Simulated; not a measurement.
# Si2W (P6_222): a series of runs

One crystal, Si2W, is run at these levels: PBE; tasks: relaxation of the atoms.

All numbers are computed with an electronic-structure code; they aren't measurements. Logs are shortened: lines on timing, memory, paths and dates and some standing lists are left out, and cuts for length are marked.

## 1. The cell of the first run

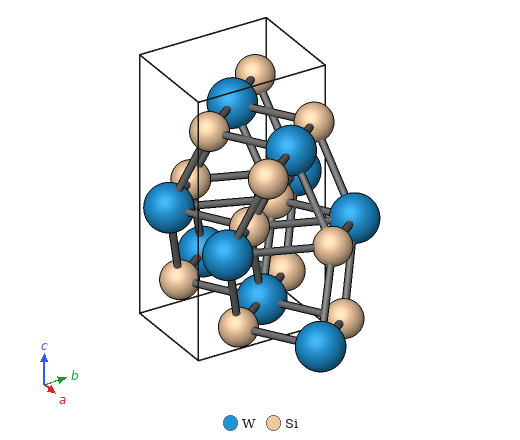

The structure, seen slightly off an axis (tungsten blue, silicon light orange).

Measurements of this composition are mostly on another form, of space group No. 139.

## 2. Relaxation of the atoms, PBE (strained by +2 %)

Input file input.yaml:

```yaml
crystal:
  lattice:
    - [4.7091894297, 0.0, 0.0]
    - [-2.3545947149, 4.0782776774, 0.0]
    - [0.0, 0.0, 6.653222]
  atoms:
    - { symbol: W, position: [0.5, 0.0, 0.5] }
    - { symbol: W, position: [0.5, 0.5, 0.8333333333] }
    - { symbol: W, position: [0.0, 0.5, 0.1666666667] }
    - { symbol: Si, position: [0.327252, 0.163626, 0.1666666667] }
    - { symbol: Si, position: [0.836374, 0.163626, 0.8333333333] }
    - { symbol: Si, position: [0.163626, 0.327252, 0.5] }
    - { symbol: Si, position: [0.672748, 0.836374, 0.1666666667] }
    - { symbol: Si, position: [0.163626, 0.836374, 0.8333333333] }
    - { symbol: Si, position: [0.836374, 0.672748, 0.5] }
hamiltonian:
  xc: pbe
  pseudopotentials: { kind: paw }
kpoints:
  mp_grid: { grid: [5, 5, 3] }
scf:
  occupations: { method: fermi_dirac, width: 0.05 }
output:
  forces: true
  stress: true
  eigenvalues: true
  write_density: true
  write_potential: true
  elf: true
  volumetric_format: npy
relax:
  f_tol: 0.01
  max_steps: 40
```

Potentials or basis: built-in PAW.

Run with:

```
dft run input.yaml --threads 4 --pin off --max-ram 11264MiB --backend cpu --events-out ev --progress --plain --runs-dir out
```

The log of the run:

```text
Warning: output.stress: scf.convergence.dr2_threshold = 1e-7 eV (the SCF's general default) is looser than the 9e-10 eV advised for a printed stress (1e-10 eV for each atom of the cell: 9). What an SCF threshold leaves in a stress goes as its square root, and in the free energy as the threshold itself, and one threshold admits the most on a small cell: of the crystals measured, under no hybrid functional and no lock of the moments, on runs that ended without the residual-converged pass, on stresses that held no estimate of that error, the worst erred by over 100 MPa in a component at 1e-7 eV an atom and by under 5 at 1e-10. Every solve of this run answers to scf.convergence.dr2_threshold, and the tensor of one is reported: a single SCF on the reported geometry and on this run's grids (its basis.xc_grid and basis.ecutrho_ratio typed), with scf.convergence.dr2_threshold at 9e-10 eV or tighter, prints it and tightens no other solve. Else set scf.convergence.dr2_threshold to 9e-10 eV or tighter. The threshold is an SCF's pass mark: one that does not reach it within its budget of iterations ends unconverged, or closes short of it on a stop that the run arms, and scf.convergence.dr2_threshold's page says what that costs each kind of run
Warning: RAYON_NUM_THREADS=4 ignored (pool sized by the plan → 4); use --threads N
Engine: dft, aarch64-unknown-linux-gnu
Pseudopotentials: kind: paw
Pseudopotential: W, paw, valence charge 14, recommended cutoff 420 eV (normal), W.paw
Pseudopotential: Si, paw, valence charge 4, recommended cutoff 420 eV (normal), Si.paw
Functional definition: PBE
  parameter kappa = 0.804
  parameter beta = 0.06672455060314922
  exchange = pbe_x(kappa = kappa, mu = beta*pi^2/3)
  correlation = pbe_c(beta = beta)
Crystal: 9 atoms, lattice volume = 127.778 Å³
Basis set: ecut = 420 eV, 2537 PW (Γ), exchange–correlation on 64×64×90 points (8 copies of the dense FFT grid, shifted against one another)
Bands: 42, of which v1, the nominal top of the filled ones, is band 33 counted from 1 (32 counted from 0)
Symmetry: 12 space group operations
Space group: P6222 (ITA 180), of the structure as read, at distance tolerance 5.0e-5 Å
k-points: 10 of 75
Non-local potential: W, projectors of the file, l = 0: 3, l = 1: 2, l = 2: 2, l = 3: 1
Non-local potential: Si, projectors of the file, l = 0: 2, l = 1: 2, l = 2: 2
PAW form: soft (Blöchl's): semilocal exchange-correlation on the pseudo side does not see the compensation charge
PAW one-centre angular grid: W, 590 points (default); XC on 64 Gauss nodes
PAW one-centre angular grid: Si, 110 points (default); XC on 64 Gauss nodes
Initial density: superposition of atomic densities (neutral atoms: chi_scale 0, normalization atom), corrected by the library's trained network
Initial wavefunctions: pseudopotential atomic-orbital guess
Functional: x = pbe(κ = 0.804, μ = 0.2195149727645171), c = pbe(β = 0.06672455060314922)
SCF iter   1: F=—  HF=-34971.639239 eV  |F-HF|=—  |Δ(HF+E_count)|=         —  Δρ=7.52e-3  dr2=7.14e-2  ethr=1.77e-3  ⟨swp⟩=7.5  Hψ=1957  notcnv=0
preconditioner: auto → Resta (q_TF=auto, 2.444 Å⁻¹)  ε∞=9.7  [insulator: Δε(μ)=0.380 eV  Ē_g=7.218 eV  σ=0.050 eV  W_gap=0.95  n_scr=34 (ndim 8)  ℏωp=21.3 eV  f_vac=0.000  D(μ)=0.10/eV (n_scr^D=0)  ε∞_Penn≈9.7]
[... 37 lines left out ...]
  E_xc         = -1140.291309
  E_vxc        = -1008.557451  (∫ρ·V_xc dr)
  E_paw        = -28764.213092  (= ΣΔE_a)
  E_vpaw       = -391.212116  (= ΣTr[D̂ρ^β])
  E_aug_tail   = -0.000116  (compensation charges beyond the density's cutoff)
  E_ewald      = -5028.868999
  E_smearing   = -0.002227  (= −TS)
  E_closure    = 0.000000  (closes the sum)
  Σ components = -34971.629238   (vs F -34971.629238, Δ=0.00e0)
--- Forces (eV/Å), atoms counted from 1 ---
  atom   1  W      0.00000000     0.00000000     0.00000000
  atom   2  W      0.00000000     0.00000000    -0.00000000
  atom   3  W      0.00000000     0.00000000    -0.00000000
  atom   4  Si    -0.00065955    -0.00038079     0.00000000
  atom   5  Si     0.00065955    -0.00038079     0.00000000
  atom   6  Si     0.00000000    -0.00076158     0.00000000
  atom   7  Si     0.00065955     0.00038079     0.00000000
  atom   8  Si    -0.00065955     0.00038079    -0.00000000
  atom   9  Si    -0.00000000     0.00076158     0.00000000
  max |Σ_I F_I| component: 3.93e-17 eV/Å
--- Stress (GPa, compression-positive) ---
       -9.208732       0.000000      -0.000000
       -0.000000      -9.208732      -0.000000
        0.000000      -0.000000      -6.011372
  P = ⅓ Tr σ = -8.1429 GPa (-81.429 kbar)
--- Band table (eV; the first three rows and the last of 10) ---
  k-point 0: bands = ["-58.0038", "-57.9938", "-57.9938", "-22.3672", "-22.3574", "-22.3574", "-22.3505", "-22.3505", "-22.2875", "-22.2513", "-22.2513", "-22.2369", "2.0998", "5.3075", "5.3075", "9.0192", "9.5350", "9.5350", "9.8624", "9.8624", "10.7831", "11.4195", "11.4195", "11.6565", "12.6128", "12.6128", "12.9111", "12.9111", "12.9931", "12.9931", "13.2669", "13.7432", "15.5278", "18.4422", "18.4422", "18.4723", "18.4936", "18.7513", "18.8204", "18.8204", "19.1091", "19.1091"]
  k-point 1: bands = ["-58.0022", "-57.9982", "-57.9909", "-22.3900", "-22.3588", "-22.3569", "-22.3440", "-22.3051", "-22.2897", "-22.2818", "-22.2566", "-22.2269", "2.5133", "3.6737", "6.8873", "9.3492", "9.4320", "9.5176", "9.5859", "10.4549", "10.6031", "10.6641", "10.7448", "10.8173", "12.5962", "12.7747", "12.8437", "12.8832", "13.3295", "13.5665", "13.7286", "14.6583", "16.1986", "17.7113", "18.1213", "18.5482", "18.5616", "18.6694", "18.7836", "18.9218", "19.0105", "19.0519"]
  k-point 2: bands = ["-58.0029", "-57.9946", "-57.9938", "-22.3847", "-22.3686", "-22.3546", "-22.3461", "-22.3375", "-22.2855", "-22.2558", "-22.2539", "-22.2285", "2.4945", "5.5624", "5.6224", "7.4188", "8.3728", "9.2417", "9.7540", "10.6590", "11.3000", "11.4952", "11.7030", "11.9077", "12.3212", "12.6706", "13.0921", "13.1027", "13.1776", "13.2572", "13.5276", "13.5787", "15.3985", "17.2420", "17.5748", "17.9080", "17.9373", "18.2433", "18.2951", "18.8035", "18.9835", "19.2135"]
  k-point 9: bands = ["-58.0002", "-57.9968", "-57.9942", "-22.3925", "-22.3877", "-22.3691", "-22.3401", "-22.3114", "-22.3006", "-22.2671", "-22.2320", "-22.2261", "4.6715", "5.1981", "5.5813", "6.1729", "7.1411", "8.0659", "9.3240", "9.9428", "10.9184", "11.5907", "12.0369", "12.3012", "12.5598", "12.8658", "12.9290", "13.0470", "13.6990", "14.3350", "14.7933", "15.0829", "15.9312", "16.8983", "17.0207", "17.7011", "17.9296", "18.0158", "18.1795", "18.3335", "18.7053", "18.8398"]
--- Relaxed structure (2 steps of the walk, 2 accepted, 0 SCFs on fresh bases) ---
  F+E_penalty+E_count = -34971.62923848 eV   max|allowed force component| = 7.616e-4 eV/Å
  atoms:
    - { symbol: W, position: [0.5, 0.0, 0.49999999999999994] }
    - { symbol: W, position: [0.5, 0.5, 0.8333333333333334] }
    - { symbol: W, position: [0.0, 0.49999999999999994, 0.16666666666666669] }
    - { symbol: Si, position: [0.3275031966227024, 0.1637515983113512, 0.16666666666666669] }
    - { symbol: Si, position: [0.8362484016886487, 0.16375159831135117, 0.8333333333333334] }
    - { symbol: Si, position: [0.1637515983113512, 0.32750319662270233, 0.49999999999999994] }
    - { symbol: Si, position: [0.6724968033772977, 0.8362484016886486, 0.16666666666666669] }
    - { symbol: Si, position: [0.16375159831135117, 0.8362484016886487, 0.8333333333333334] }
    - { symbol: Si, position: [0.8362484016886488, 0.6724968033772976, 0.49999999999999994] }
```

rho_z.tsv:

```text
# z_ang	rho[e/angstrom^3]
# format = dft-planar-average/11
# lattice	4.709189430	0.000000000	0.000000000
# lattice	-2.354594715	4.078277677	0.000000000
# lattice	0.000000000	0.000000000	6.653222000
# sites	9
# site	74	2.354594715	0.000000000	3.326611000
# site	74	1.177297357	2.039138839	5.544351667
# site	74	-1.177297357	2.039138839	1.108870333
# site	14	1.156705944	0.667824488	1.108870333
# site	14	3.552483486	0.667824488	5.544351667
# site	14	-0.000000000	1.335648976	3.326611000
# site	14	1.197888771	3.410453189	1.108870333
# site	14	-1.197888771	3.410453189	5.544351667
# site	14	2.354594715	2.742628701	3.326611000
0.000000	2.929292e-1
0.147849	3.052235e-1
0.295699	3.479283e-1
0.443548	4.276263e-1
0.591398	5.357182e-1
0.739247	6.431662e-1
[... 37 lines left out ...]
6.357523	3.479283e-1
6.505373	3.052235e-1
```

It took 3.8 s on 4 threads of Arm Neoverse V1, shared host; peak memory 0.43 GiB.

Results:

```
Free energy               : -34971.6292 eV
Energy gained by relaxing : 0.0 meV/atom
Ionic steps               : 2
Pressure after relaxing   : -8.1 GPa
Band gap on the k mesh    : 0.30 eV, indirect (least direct gap 0.78 eV)
```

Stress tensor (GPa, compression positive):
```
-9.21  0.00  0.00
 0.00 -9.21  0.00
 0.00  0.00 -6.01
```

Final structure:
```
CELL_PARAMETERS angstrom
4.70919 0.00000 0.00000
-2.35459 4.07828 0.00000
0.00000 0.00000 6.65322
ATOMIC_POSITIONS crystal
W 0.50000 0.00000 0.50000
W 0.50000 0.50000 0.83333
W 0.00000 0.50000 0.16667
Si 0.32750 0.16375 0.16667
Si 0.83625 0.16375 0.83333
Si 0.16375 0.32750 0.50000
Si 0.67250 0.83625 0.16667
Si 0.16375 0.83625 0.83333
Si 0.83625 0.67250 0.50000
```

Levels at points of the mesh, in eV from the valence-band top:
```
           k point  band 30  band 31  band 32  band 33  band 34  band 35  band 36  band 37
(0.00, 0.00, 0.00)    -3.21    -2.93    -2.46    -0.67     2.24     2.24     2.27     2.30
```

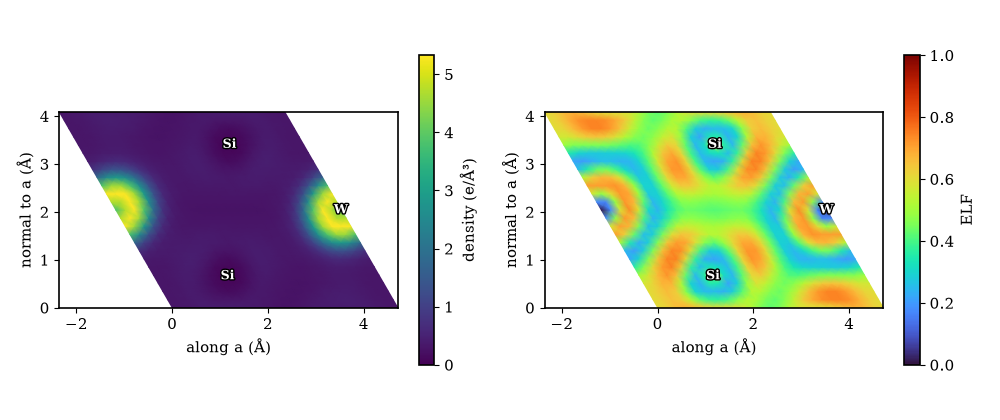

Density (left) and ELF (right) in the ab plane at z = 0.167 (fractional), which holds W and Si. Only atoms in the plane are labelled. Both are smooth PAW fields of the valence electrons: close to the nuclei they are not physical.

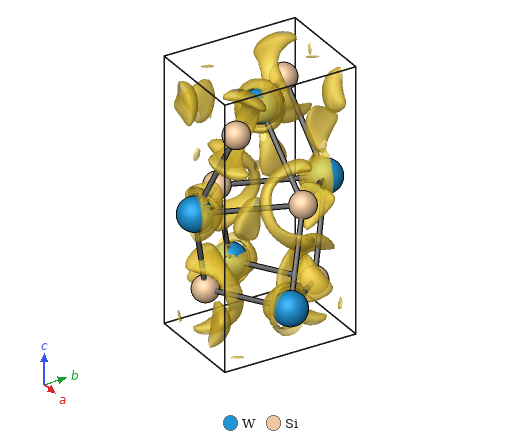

Surface of ELF = 0.70, just under the lower of the main maxima, in one cell; it is cut at the cell's faces.

The highest ELF values outside the cores: 0.77 on the Si–W line, 0.9 Å from Si; 0.76 in the shell around Si, 0.9 Å from Si.

Caveat: odd divisions of the mesh miss points on the zone boundary, where band edges often lie, so the gap on the mesh can be too wide; spin-orbit coupling is left out, which moves the levels of the heavy elements; the thresholds are loose for stress. A k mesh can miss the band edges.

## 3. Relaxation of the atoms, PBE (strained by -4 %)

input.yaml: that of step 2 with these lines changed.

```diff
@@ -2,4 +2,4 @@
   lattice:
-    - [4.7091894297, 0.0, 0.0]
-    - [-2.3545947149, 4.0782776774, 0.0]
+    - [4.4321782868, 0.0, 0.0]
+    - [-2.2160891435, 3.8383789905, 0.0]
     - [0.0, 0.0, 6.653222]
@@ -26,6 +26,2 @@
   eigenvalues: true
-  write_density: true
-  write_potential: true
-  elf: true
-  volumetric_format: npy
 relax:
```

Potentials or basis: built-in PAW.

Run with:

```
dft run input.yaml --threads 4 --pin off --max-ram 11264MiB --backend cpu --events-out ev --progress --plain --runs-dir out
```

It took 4.6 s on 4 threads of Arm Neoverse V1, shared host; peak memory 0.42 GiB.

It converged, with:

```yaml
Free_energy: -34971.1049 eV
Energy_gained_by_relaxing: 0.0 meV/atom
Ionic_steps: 3
Pressure_after_relaxing: 20.9 GPa
Largest_force_after_relaxing: 0.006 eV/Å
Band_gap_on_the_k_mesh: 0.74 eV, indirect (least direct gap 1.28 eV)
```

Forces in eV/Å, atoms in the order of the input:
```
W    0.000  0.000  0.000
W    0.000  0.000  0.000
W    0.000  0.000  0.000
Si   0.006  0.003  0.000
Si  -0.006  0.003  0.000
Si   0.000  0.006  0.000
Si  -0.006 -0.003  0.000
Si   0.006 -0.003  0.000
Si   0.000 -0.006  0.000
```

Stress tensor (GPa, compression positive):
```
25.29  0.00  0.00
 0.00 25.29  0.00
 0.00  0.00 12.15
```

The path:
| step | energy change (eV) | largest force (eV/Å) |
| --- | --- | --- |
| 1 | 0.0000 | 0.0429 |
| 2 | -0.0002 | 0.0065 |
| 3 | -0.0002 | 0.0065 |

Final structure:
```xyz
9
Lattice="4.4322 0.0000 0.0000 -2.2161 3.8384 0.0000 0.0000 0.0000 6.6532" Properties=species:S:1:pos:R:3 pbc="T T T"
W     2.2161    0.0000    3.3266
W     1.1080    1.9192    5.5444
W    -1.1080    1.9192    1.1089
Si    1.0892    0.6289    1.1089
Si    3.3430    0.6289    5.5444
Si    0.0000    1.2577    3.3266
Si    1.1269    3.2095    1.1089
Si   -1.1269    3.2095    5.5444
Si    2.2161    2.5807    3.3266
```

Levels at points of the mesh, in eV from the valence-band top:
```tsv
k point	band 31	band 32	band 33	band 34	band 35	band 36
(0.00, 0.00, 0.00)	-2.30	-1.91	-0.64	2.79	2.79	3.14
```

Caveat: odd divisions of the mesh miss points on the zone boundary, where band edges often lie, so the gap on the mesh can be too wide; spin-orbit coupling is left out, which moves the levels of the heavy elements; the thresholds are loose for stress. A k mesh can miss the band edges.
